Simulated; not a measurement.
Geometry relaxation of B24HN24 (charge +1) (part 2 of 3)

B24HN24 (defect cell, 49 atoms in the cell, total charge +1); DFT PBE, scalar-relativistic, plane waves, PAW, no spin polarisation; cutoff 420 eV, 3×3×3 k-mesh, Gaussian smearing of 0.01 eV. The structure derives from a Materials Project entry. It belongs to a series of runs on one base structure; here: H interstitial, charge +1, atoms relaxed at the host's cell.

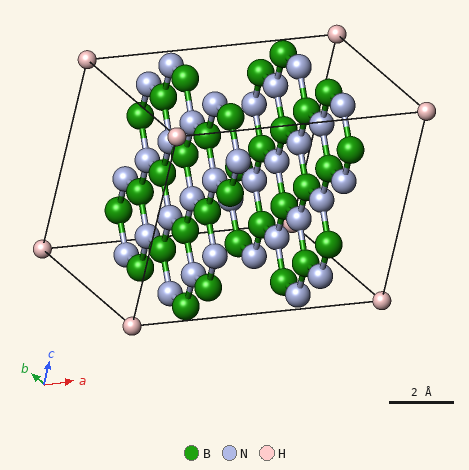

Fig. 1: The geometry at step 1 of the log (ball-and-stick view of the cell of the calculation, seen slightly off an axis).

### Output, continued
```
--- Forces (eV/Å), atoms counted from 1 ---
  atom   1  B     -0.00000000     0.00408967    -0.00521512
  atom   2  B      0.00218237     0.00094853    -0.00025495
  atom   3  B      0.00216061     0.00124743     0.00815947
  atom   4  B      0.00191264     0.00141572    -0.00025495
  atom   5  B      0.00000000    -0.00249485     0.00815947
  atom   6  B     -0.00191264     0.00141572    -0.00025495
  atom   7  B     -0.00026973    -0.00236426    -0.00025495
  atom   8  B     -0.00218237     0.00094853    -0.00025495
  atom   9  B      0.00026973    -0.00236426    -0.00025495
  atom  10  B      0.00354176    -0.00204484    -0.00521512
  atom  11  B     -0.00354176    -0.00204484    -0.00521512
  atom  12  B     -0.00216061     0.00124743     0.00815947
  atom  13  B      0.00354176     0.00204484     0.00521512
  atom  14  B     -0.00026973     0.00236426     0.00025495
  atom  15  B      0.00218237    -0.00094853     0.00025495
  atom  16  B      0.00026973     0.00236426     0.00025495
  atom  17  B      0.00191264    -0.00141572     0.00025495
  atom  18  B     -0.00000000     0.00249485    -0.00815947
  atom  19  B     -0.00191264    -0.00141572     0.00025495
  atom  20  B     -0.00216061    -0.00124743    -0.00815947
  atom  21  B     -0.00218237    -0.00094853     0.00025495
  atom  22  B      0.00216061    -0.00124743    -0.00815947
  atom  23  B      0.00000000    -0.00408967     0.00521512
  atom  24  B     -0.00354176     0.00204484     0.00521512
  atom  25  N      0.00000000    -0.00080489    -0.00342310
  atom  26  N     -0.00008204    -0.00189788     0.00207203
  atom  27  N     -0.00395180    -0.00228157    -0.00158615
  atom  28  N     -0.00168464     0.00087789     0.00207203
  atom  29  N     -0.00000000     0.00456314    -0.00158615
  atom  30  N      0.00168464     0.00087789     0.00207203
  atom  31  N     -0.00160259     0.00101999     0.00207203
  atom  32  N      0.00008204    -0.00189788     0.00207203
  atom  33  N      0.00160259     0.00101999     0.00207203
  atom  34  N     -0.00069706     0.00040245    -0.00342310
  atom  35  N      0.00069706     0.00040245    -0.00342310
  atom  36  N      0.00395180    -0.00228157    -0.00158615
  atom  37  N     -0.00069706    -0.00040245     0.00342310
  atom  38  N     -0.00160259    -0.00101999    -0.00207203
  atom  39  N     -0.00008204     0.00189788    -0.00207203
  atom  40  N      0.00160259    -0.00101999    -0.00207203
  atom  41  N     -0.00168464    -0.00087789    -0.00207203
  atom  42  N      0.00000000    -0.00456314     0.00158615
  atom  43  N      0.00168464    -0.00087789    -0.00207203
  atom  44  N      0.00395180     0.00228157     0.00158615
  atom  45  N      0.00008204     0.00189788    -0.00207203
  atom  46  N     -0.00395180     0.00228157     0.00158615
  atom  47  N     -0.00000000     0.00080489     0.00342310
  atom  48  N      0.00069706    -0.00040245     0.00342310
  atom  49  H     -0.00000000    -0.00000000    -0.00000000
  max |Σ_I F_I| component: 6.07e-18 eV/Å
--- Charged-cell corrections in eV (Makov–Payne, q = +1.000 e, ε = [5.468, 5.468, 2.141]) ---
  F (periodic)     = -13034.319613  (uncorrected; the corrections below are reported, never added to it)
  E_corr1          = +0.570804  (monopole, q²α_M/2ε̄L, of the cell on which ε is isotropic)
  F Makov-Payne    = -13033.748809  (F + E_corr1; no measured alignment; for a localised charge, not one spread in a band: unchecked)
  no potential alignment in this run, which stands beside a crystal: run the host's input off dft write-host-input, and read the two finished runs by dft place-levels (neither reads a slab, a wire or a sheet, whose cell leaves a vacuum)
--- Band table (eV; the first three rows and the last of 7) ---
  k-point 0: bands = ["-15.1700", "-15.0435", "-13.8124", "-13.6796", "-13.6796", "-13.6733", "-13.5917", "-13.5917", "-13.5591", "-13.5591", "-13.5192", "-13.4879", "-13.4879", "-13.4472", "-12.0576", "-12.0576", "-12.0315", "-12.0301", "-12.0301", "-12.0141", "-11.4509", "-11.4509", "-11.4495", "-11.4495", "-6.4320", "-6.3297", "-6.3297", "-6.3281", "-6.3096", "-6.3096", "-5.4198", "-5.3412", "-5.3094", "-5.2844", "-4.6270", "-4.6270", "-4.6235", "-4.6235", "-3.5057", "-3.0419", "-3.0085", "-3.0078", "-3.0078", "-3.0025", "-3.0025", "-2.9792", "-2.9792", "-2.9750", "-2.9750", "-2.9648", "-2.9642", "-2.1891", "-1.8177", "-1.6342", "-1.6251", "-1.6251", "-1.6105", "-1.5997", "-1.5997", "-1.4128", "-1.4128", "-1.4002", "-1.4002", "-1.3771", "-1.3771", "-1.3692", "-1.3692", "-1.3603", "-1.3583", "-1.3539", "-1.3428", "-1.0899", "-1.0899", "-0.9100", "-0.9100", "-0.8567", "-0.3624", "-0.2563", "-0.2563", "-0.1581", "-0.1581", "-0.1158", "1.1652", "1.1652", "1.1683", "1.1683", "1.3653", "1.3653", "1.4478", "1.7634", "1.8004", "1.8004", "2.4998", "2.4998", "2.5128", "2.5128", "3.2120", "7.0051", "7.0051", "7.0720", "7.1949", "7.1949", "7.2786", "7.2786", "7.6505", "7.6930", "7.6930", "7.6988", "9.5974", "9.5974", "9.6533", "9.7643", "9.7643", "9.7707", "10.4192", "10.4192", "10.5146", "10.5146", "10.6131", "10.6167", "10.7483", "10.7871", "10.7871", "10.9558", "10.9558", "11.0240", "11.5594", "11.9789", "11.9789", "12.0061", "12.1919", "12.3645", "12.3645", "12.5441", "13.9473", "14.0072", "14.0072", "14.0590", "14.0590", "14.1368", "14.2435", "14.3960", "14.3960", "14.4691", "14.4691"]
  k-point 1: bands = ["-15.0022", "-14.8739", "-14.4597", "-14.3507", "-13.9551", "-13.9423", "-13.8550", "-13.8511", "-13.0857", "-13.0458", "-12.9979", "-12.9740", "-12.6444", "-12.5844", "-12.4013", "-12.3677", "-12.3430", "-12.3224", "-11.9435", "-11.9227", "-11.7703", "-11.7394", "-11.6399", "-11.6232", "-6.2374", "-6.1761", "-5.8373", "-5.7638", "-5.7554", "-5.7110", "-5.7049", "-5.6907", "-5.3754", "-5.3359", "-4.5499", "-4.5171", "-4.3321", "-4.3122", "-4.2973", "-4.2871", "-3.9072", "-3.8838", "-3.6895", "-3.6562", "-3.2935", "-2.7321", "-2.7014", "-2.6330", "-2.6155", "-2.5868", "-2.5726", "-2.3282", "-2.2626", "-2.2488", "-1.9666", "-1.7251", "-1.7076", "-1.6912", "-1.6772", "-1.6465", "-1.6154", "-1.5972", "-1.5941", "-1.5711", "-1.4622", "-1.2985", "-1.1786", "-1.1670", "-0.6386", "-0.6316", "-0.6003", "-0.5896", "-0.5754", "-0.5707", "-0.4037", "-0.1938", "-0.1206", "-0.0972", "0.3937", "0.4515", "0.4576", "0.5128", "0.5470", "0.6739", "0.7970", "0.8205", "0.8658", "1.0802", "1.3897", "1.4096", "1.5607", "1.7752", "1.9400", "2.0772", "2.2047", "2.3450", "3.3789", "7.1403", "7.2344", "7.4594", "7.5254", "7.5293", "7.6831", "7.7681", "7.8617", "8.0524", "8.3343", "8.3508", "8.4664", "8.9387", "9.0150", "9.0994", "9.2601", "9.4145", "9.5404", "9.6537", "9.6852", "10.6694", "10.6909", "10.7453", "10.8956", "11.0405", "11.3963", "11.4214", "11.4905", "11.5916", "11.7282", "12.0937", "12.3371", "12.5462", "12.6694", "12.7693", "12.8301", "13.0551", "13.0752", "13.4242", "13.5184", "13.5728", "13.6500", "13.6636", "13.7798", "13.7956", "13.8483", "13.8523", "13.9606"]
  k-point 2: bands = ["-14.7905", "-14.6368", "-14.5501", "-14.5501", "-14.4582", "-14.4582", "-13.2231", "-13.1999", "-13.1999", "-13.1331", "-13.1235", "-13.1235", "-12.2351", "-12.2351", "-12.1992", "-12.1992", "-12.1658", "-12.1100", "-12.0691", "-12.0691", "-12.0541", "-12.0439", "-12.0439", "-12.0153", "-5.7399", "-5.5737", "-5.5636", "-5.5636", "-5.5427", "-5.5427", "-5.4740", "-5.4484", "-5.4484", "-5.4454", "-5.4306", "-5.4306", "-4.3843", "-4.3439", "-4.3439", "-4.3200", "-4.3176", "-4.3176", "-3.2079", "-2.8288", "-2.8288", "-2.8233", "-2.8027", "-2.8027", "-2.7961", "-2.7327", "-2.7289", "-2.7195", "-2.7195", "-2.7003", "-2.7003", "-2.3066", "-2.3066", "-1.6327", "-1.4456", "-1.4456", "-1.0867", "-1.0867", "-1.0614", "-1.0614", "-1.0528", "-1.0331", "-0.8054", "-0.8054", "-0.8032", "-0.7974", "-0.7974", "-0.7316", "-0.6190", "-0.4158", "-0.4158", "0.2590", "0.2590", "0.2815", "0.2815", "0.3291", "0.3342", "0.3474", "0.3509", "0.3509", "0.9475", "1.0425", "1.0425", "1.2527", "1.2527", "1.3566", "1.6441", "1.6441", "1.7091", "1.7731", "1.7731", "1.8362", "3.4593", "7.7100", "7.7100", "7.8548", "7.8548", "7.8561", "7.9841", "8.0576", "8.0576", "8.1140", "8.1140", "8.1233", "8.2299", "8.2299", "8.3059", "8.5309", "9.4634", "9.4634", "9.6626", "9.8135", "9.8270", "9.8270", "10.3162", "10.3162", "10.4825", "11.0879", "11.0879", "11.6704", "12.2364", "12.5084", "12.5084", "12.5672", "12.5672", "12.5976", "12.6160", "12.6160", "12.7368", "12.7368", "12.7745", "13.0485", "13.2493", "13.3105", "13.3105", "13.4571", "13.5160", "13.5160", "13.7725", "13.7725", "13.7768"]
  k-point 6: bands = ["-14.7884", "-14.6391", "-14.5473", "-14.5473", "-14.4611", "-14.4611", "-13.2213", "-13.1981", "-13.1981", "-13.1350", "-13.1255", "-13.1255", "-12.2344", "-12.2344", "-12.1996", "-12.1996", "-12.1647", "-12.1111", "-12.0686", "-12.0686", "-12.0530", "-12.0448", "-12.0448", "-12.0164", "-5.7394", "-5.5743", "-5.5637", "-5.5637", "-5.5428", "-5.5428", "-5.4736", "-5.4482", "-5.4482", "-5.4460", "-5.4310", "-5.4310", "-4.3840", "-4.3437", "-4.3437", "-4.3207", "-4.3181", "-4.3181", "-3.1754", "-2.8285", "-2.8285", "-2.8232", "-2.8028", "-2.8028", "-2.7962", "-2.7294", "-2.7283", "-2.7189", "-2.7189", "-2.7007", "-2.7007", "-2.2452", "-2.2452", "-1.7082", "-1.5305", "-1.5305", "-1.0868", "-1.0868", "-1.0609", "-1.0609", "-1.0526", "-1.0333", "-0.8056", "-0.8056", "-0.7938", "-0.7938", "-0.7846", "-0.7298", "-0.5841", "-0.3701", "-0.3701", "0.2505", "0.2505", "0.2704", "0.2796", "0.2796", "0.3017", "0.3017", "0.3343", "0.3473", "0.9839", "1.0728", "1.0728", "1.2830", "1.2830", "1.3918", "1.6136", "1.6136", "1.6706", "1.7379", "1.7379", "1.7978", "3.5081", "7.6840", "7.6840", "7.8408", "7.8408", "7.9534", "7.9687", "8.0938", "8.0938", "8.1689", "8.2078", "8.2078", "8.2891", "8.5835", "8.5835", "8.6477", "9.4538", "9.4538", "9.4791", "9.6306", "9.6306", "9.6822", "10.1410", "10.1410", "10.7935", "11.0185", "11.0185", "11.4288", "12.1618", "12.2197", "12.2197", "12.6269", "12.8977", "12.8977", "13.0112", "13.0112", "13.1588", "13.1725", "13.1725", "13.2220", "13.2563", "13.2563", "13.4007", "13.4281", "13.5033", "13.5033", "13.8006", "13.8006", "13.8317"]
--- Relaxed structure (8 steps of the walk, 8 accepted, 0 SCFs on fresh bases) ---
  F+E_penalty+E_count = -13034.31961277 eV   max|allowed force component| = 8.159e-3 eV/Å
  atoms:
    - { symbol: B, position: [0.20506094812010742, -9.963915444156254e-18, 0.16828196255052827] }
    - { symbol: B, position: [0.2133334636233765, 0.5001862634002197, 0.16695442970154373] }
    - { symbol: B, position: [0.2075312653554667, 0.33486807051867395, 0.33486807051867395] }
    - { symbol: B, position: [0.2133334636233765, 0.16695442970154376, 0.5001862634002197] }
    - { symbol: B, position: [0.2075312653554667, -9.20652586176885e-18, 0.6651319294813258] }
    - { symbol: B, position: [0.2133334636233765, 0.8330455702984564, 0.3332318336986759] }
    - { symbol: B, position: [0.2133334636233765, 0.6667681663013242, 0.49981373659978057] }
    - { symbol: B, position: [0.2133334636233765, 0.4998137365997805, 0.6667681663013241] }
    - { symbol: B, position: [0.2133334636233765, 0.3332318336986757, 0.833045570298456] }
    - { symbol: B, position: [0.20506094812010742, 0.1682819625505283, 1.3877787807814457e-17] }
    - { symbol: B, position: [0.20506094812010742, 0.8317180374494716, 0.8317180374494716] }
    - { symbol: B, position: [0.2075312653554667, 0.6651319294813262, 5.551115123125783e-17] }
    - { symbol: B, position: [0.7949390518798927, 0.1682819625505283, 0.16828196255052827] }
    - { symbol: B, position: [0.7866665363766235, 0.6667681663013242, 0.1669544297015438] }
    - { symbol: B, position: [0.7866665363766236, 0.5001862634002197, 0.3332318336986758] }
    - { symbol: B, position: [0.7866665363766238, 0.3332318336986758, 0.5001862634002195] }
    - { symbol: B, position: [0.7866665363766236, 0.1669544297015438, 0.666768166301324] }
    - { symbol: B, position: [0.7924687346445334, 9.211370104268238e-18, 0.33486807051867395] }
    - { symbol: B, position: [0.7866665363766236, 0.8330455702984564, 0.49981373659978057] }
    - { symbol: B, position: [0.7924687346445334, 0.6651319294813263, 0.665131929481326] }
    - { symbol: B, position: [0.7866665363766235, 0.4998137365997805, 0.8330455702984563] }
    - { symbol: B, position: [0.7924687346445334, 0.33486807051867407, 8.326672684688674e-17] }
    - { symbol: B, position: [0.7949390518798927, 9.968759686554667e-18, 0.8317180374494716] }
    - { symbol: B, position: [0.7949390518798927, 0.8317180374494716, 1.0] }
    - { symbol: N, position: [0.8008027834655881, 1.0926988636245776e-17, 0.16655729054176513] }
    - { symbol: N, position: [0.7873159386734434, 0.5001097782144571, 0.16659706344974534] }
    - { symbol: N, position: [0.7877288889371249, 0.3332857271011977, 0.3332857271011977] }
    - { symbol: N, position: [0.7873159386734434, 0.1665970634497453, 0.5001097782144569] }
    - { symbol: N, position: [0.7877288889371249, 8.487529543486901e-18, 0.6667142728988023] }
    - { symbol: N, position: [0.7873159386734434, 0.8334029365502548, 0.3335127147647117] }
    - { symbol: N, position: [0.7873159386734434, 0.6664872852352881, 0.499890221785543] }
    - { symbol: N, position: [0.7873159386734434, 0.499890221785543, 0.6664872852352882] }
    - { symbol: N, position: [0.7873159386734434, 0.33351271476471167, 0.8334029365502545] }
    - { symbol: N, position: [0.8008027834655881, 0.16655729054176513, 1.3877787807814457e-17] }
    - { symbol: N, position: [0.8008027834655881, 0.833442709458235, 0.8334427094582348] }
    - { symbol: N, position: [0.7877288889371249, 0.6667142728988023, 0.0] }
    - { symbol: N, position: [0.19919721653441194, 0.1665572905417651, 0.1665572905417651] }
    - { symbol: N, position: [0.21268406132655673, 0.6664872852352884, 0.16659706344974543] }
    - { symbol: N, position: [0.21268406132655673, 0.500109778214457, 0.33351271476471167] }
    - { symbol: N, position: [0.21268406132655673, 0.33351271476471167, 0.5001097782144569] }
    - { symbol: N, position: [0.21268406132655673, 0.16659706344974534, 0.666487285235288] }
    - { symbol: N, position: [0.21227111106287516, -8.482685300583617e-18, 0.3332857271011977] }
    - { symbol: N, position: [0.21268406132655673, 0.8334029365502547, 0.499890221785543] }
    - { symbol: N, position: [0.21227111106287516, 0.6667142728988024, 0.6667142728988024] }
    - { symbol: N, position: [0.21268406132655673, 0.499890221785543, 0.8334029365502545] }
    - { symbol: N, position: [0.21227111106287516, 0.3332857271011977, 0.0] }
    - { symbol: N, position: [0.19919721653441194, -1.0922144393443466e-17, 0.8334427094582348] }
    - { symbol: N, position: [0.19919721653441194, 0.833442709458235, 1.0] }
    - { symbol: H, position: [-1.0311220684100823e-18, 2.4221215499380017e-21, -1.013686430061008e-21] }
```

### Trajectory as extended XYZ (Å, eV, eV/Å), 4 of the 8 frames kept, from step=1 to step=8
```
49
Lattice="0.0000 0.0000 8.3432 7.5365 -4.3512 0.0000 0.0000 8.7025 0.0000" Properties=species:S:1:pos:R:3:forces:R:3 step=1 energy=-13033.64399
B     0.0000    1.4506    2.2938    0.0000   0.2331  -0.0438
B     3.7681   -0.7251    2.2613    0.0244   0.0013  -0.0041
B     2.5128    1.4507    2.2750    0.1685   0.0973  -0.0489
B     1.2561    3.6258    2.2613    0.0133   0.0205  -0.0041
B     0.0000    5.8010    2.2750    0.0000  -0.1946  -0.0489
B     6.2804   -0.7254    2.2613   -0.0133   0.0205  -0.0041
B     5.0245    1.4505    2.2613   -0.0111  -0.0218  -0.0041
B     3.7684    3.6261    2.2613   -0.0244   0.0013  -0.0041
B     2.5120    5.8017    2.2613    0.0111  -0.0218  -0.0041
B     1.2563   -0.7253    2.2938    0.2019  -0.1166  -0.0438
B     6.2803    3.6259    2.2938   -0.2019  -0.1166  -0.0438
B     5.0238   -2.9005    2.2750   -0.1685   0.0973  -0.0489
B     1.2563    0.7253    6.0493    0.2019   0.1166   0.0438
B     5.0245   -1.4505    6.0818   -0.0111   0.0218   0.0041
B     3.7681    0.7251    6.0818    0.0244  -0.0013   0.0041
B     2.5120    2.9008    6.0818    0.0111   0.0218   0.0041
B     1.2561    5.0766    6.0818    0.0133  -0.0205   0.0041
B     0.0000    2.9015    6.0682    0.0000   0.1946   0.0489
B     6.2804    0.7254    6.0818   -0.0133  -0.0205   0.0041
B     5.0238    2.9005    6.0682   -0.1685  -0.0973   0.0489
B     3.7684    5.0763    6.0818   -0.0244  -0.0013   0.0041
B     2.5128   -1.4507    6.0682    0.1685  -0.0973   0.0489
B     0.0000    7.2518    6.0493    0.0000  -0.2331   0.0438
B     6.2803    5.0765    6.0493   -0.2019   0.1166   0.0438
N     0.0000    1.4514    6.0392    0.0000  -0.0347   0.1182
N     3.7685   -0.7253    6.0829   -0.0415  -0.0153  -0.0155
N     2.5120    1.4503    6.0733   -0.0826  -0.0477  -0.0256
N     1.2561    3.6262    6.0829   -0.0340  -0.0283  -0.0155
N     0.0000    5.8018    6.0733    0.0000   0.0954  -0.0256
N     6.2805   -0.7250    6.0829    0.0340  -0.0283  -0.0155
N     5.0242    1.4503    6.0829    0.0075   0.0436  -0.0155
N     3.7681    3.6259    6.0829    0.0415  -0.0153  -0.0155
N     2.5124    5.8015    6.0829   -0.0075   0.0436  -0.0155
N     1.2570   -0.7257    6.0392   -0.0301   0.0174   0.1182
N     6.2796    3.6255    6.0392    0.0301   0.0174   0.1182
N     5.0245   -2.9009    6.0733    0.0826  -0.0477  -0.0256
N     1.2570    0.7257    2.3039   -0.0301  -0.0174  -0.1182
N     5.0242   -1.4503    2.2603    0.0075  -0.0436   0.0155
N     3.7685    0.7253    2.2603   -0.0415   0.0153   0.0155
N     2.5124    2.9009    2.2603   -0.0075  -0.0436   0.0155
N     1.2561    5.0762    2.2603   -0.0340   0.0283   0.0155
N     0.0000    2.9007    2.2699    0.0000  -0.0954   0.0256
N     6.2805    0.7250    2.2603    0.0340   0.0283   0.0155
N     5.0245    2.9009    2.2699    0.0826   0.0477   0.0256
N     3.7681    5.0766    2.2603    0.0415   0.0153   0.0155
N     2.5120   -1.4503    2.2699   -0.0826   0.0477   0.0256
N     0.0000    7.2510    2.3039    0.0000   0.0347  -0.1182
N     6.2796    5.0769    2.3039    0.0301  -0.0174  -0.1182
H     0.0000    0.0000    0.0000    0.0000   0.0000   0.0000
```

Run time: the PBE relaxation behind this (49 atoms in its input) needed 4.8 min on 4 threads of Arm Neoverse N1, with a peak memory of 2.3 GiB. Command: `dft run input.yaml --threads 4 --pin off --max-ram 8192MiB --backend cpu --events-out ev --progress --plain --runs-dir out`. The machine was shared, and the program was a development build.
